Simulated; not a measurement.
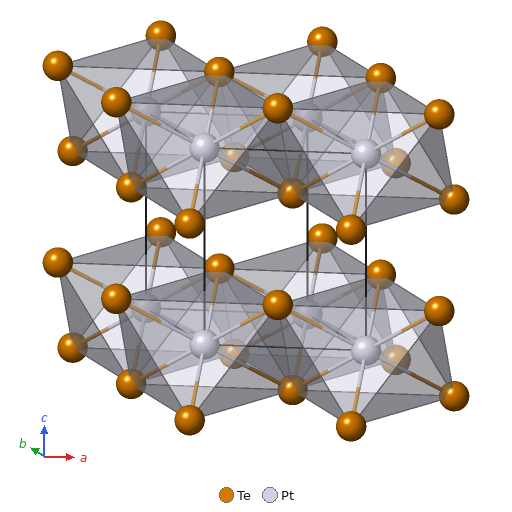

System: Te₂Pt, space group P-3m1 (No. 164). The picture shows the conventional cell.

The given structure:
```cif
data_structure
_symmetry_space_group_name_H-M 'P 1'
_symmetry_Int_Tables_number 1
_cell_length_a 4.0324
_cell_length_b 4.0324
_cell_length_c 4.9933
_cell_angle_alpha 90.000
_cell_angle_beta 90.000
_cell_angle_gamma 120.000
_cell_volume 70.31
loop_
_atom_site_label
_atom_site_type_symbol
_atom_site_fract_x
_atom_site_fract_y
_atom_site_fract_z
_atom_site_occupancy
Te1 Te 0.33333 0.66667 0.27269 1
Te2 Te 0.66667 0.33333 0.72731 1
Pt1 Pt 0.00000 0.00000 0.00000 1
```

One of the inputs:
```
crystal:
  lattice:
    - [4.0227118126, 0.0, 0.0]
    - [-2.0113559063, 3.4837706219, 0.0]
    - [0.0, 0.0, 5.0173704309]
  atoms:
    - { symbol: Te, position: [0.3333333333, 0.6666666667, 0.2702107575] }
    - { symbol: Te, position: [0.6666666667, 0.3333333333, 0.7297892425] }
    - { symbol: Pt, position: [0.0, 0.0, 0.0] }
basis:
  ecutwfc: 420
  ecutrho_ratio: 4
kpoints:
  mp_grid: { grid: [8, 8, 6] }
hamiltonian:
  xc: rpbe
  dispersion: d4
scf:
  occupations: { method: gaussian, width: 0.05 }
output:
  forces: true
  stress: true
  eigenvalues: true
relax:
  f_tol: 0.01
  max_steps: 40
  cell: { stress_tol: 0.1, fix: [volume] }
```

Run as:
```bash
dft run input.yaml --threads 4 --pin off --max-ram 8192MiB --backend cpu --events-out ev --progress --plain --runs-dir out
```

Method: plane-wave density functional theory, PAW datasets, Gaussian smearing 0.05 eV: equation of state, the given zero-pressure cell scaled in volume with shape and atoms relaxed. Level: RPBE with D4, no spin polarisation. The state reached is without moments.

- exact exchange fraction: 0
- fraction rule: fixed
- exchange screening: 0 1/Å
- wave cutoff: 420 eV
- k mesh: 8×8×6

V(given) is 23.44 Å³/atom.

What does the calculation give for the energy above the given cell and pressure against V/V(given)? The V/V(given) takes the values 0.96, 0.98, 1.00, 1.02, 1.04.

The energy above the given cell is 10.59 meV/atom at V/V(given) 0.96 and 8.24 meV/atom at 1.04; the lowest computed point is at V/V(given) 1.00 (0.00 meV/atom). The pressure falls from 3.72 GPa at V/V(given) 0.96 to −2.76 GPa at 1.04, and changes sign near 1.00. The bulk modulus is 79.3 GPa. The bulk modulus pressure slope is 4.8.

| V/V(given) | energy above the given cell (meV/atom) | pressure (GPa) |
| --- | --- | --- |
| 0.96 | 10.59 | 3.72 |
| 0.98 | 2.75 | 1.77 |
| 1.00 | 0.00 | 0.08 |
| 1.02 | 2.12 | −1.46 |
| 1.04 | 8.24 | −2.76 |

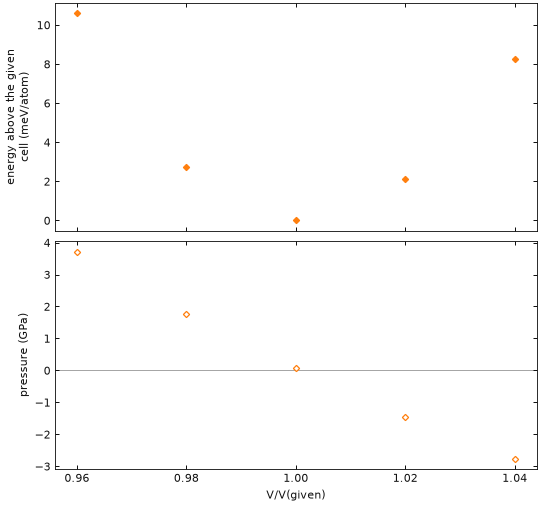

Limits of the calculation: no spin-orbit coupling, which matters for these elements.

Cost: 5 of the runs behind this (inputs of 3 atoms) took 5.4 to 6.8 s of wall time each (median 5.7 s), on 4 threads of Arm Neoverse V2. The hosts were shared, so the times are rough. The program was a development build.
